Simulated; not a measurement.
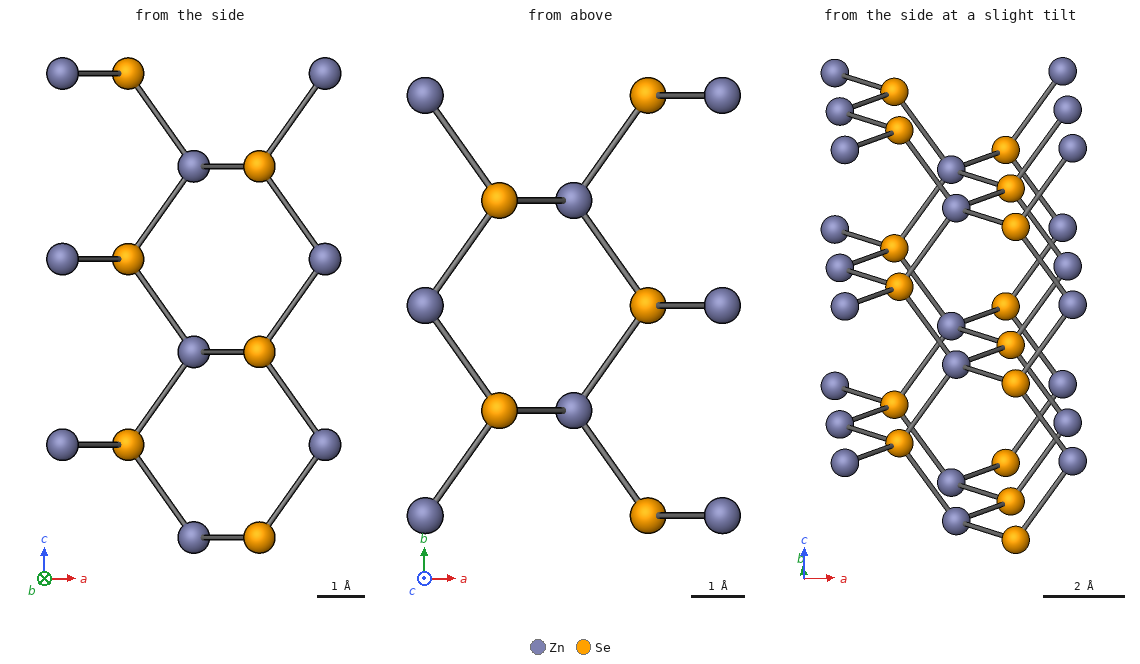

A ball-and-stick picture of a periodic slab, seen from the side, from above and from the side at a slight tilt. The surface normal points up in side views; the vacuum is left out. 1×2 cells are drawn in the plane, with atoms at the edges repeated.

The cell holds 6 Zn, 6 Se.

Q: Name the terminations.

A: The top face ends in Se and Zn, the bottom face in Se and Zn. The two faces are alike.

Q: Read the thickness off the scale bar.

A: About 10 Å from the lowest to the highest atom.

Q: State the number of planes and their content from above.

A: Six planes: ZnSe / ZnSe / ZnSe / ZnSe / ZnSe / ZnSe.

The structure was taken from a structure as deposited in the Crystallography Open Database. The crystal was then opened or pressed together across a cut. It went into a calculation with the program.

At this level of theory the run's own cell isn't at rest (forces up to 1.3 eV/Å), so its distances can differ from those at equilibrium, the more so the softer the solid.

The PBE single point behind this (12 atoms in its input) took 59 s (wall time) on 2 threads of Arm Neoverse V2, with a peak memory of 1.1 GiB. The host was shared, so the time is rough. The program was a development build.
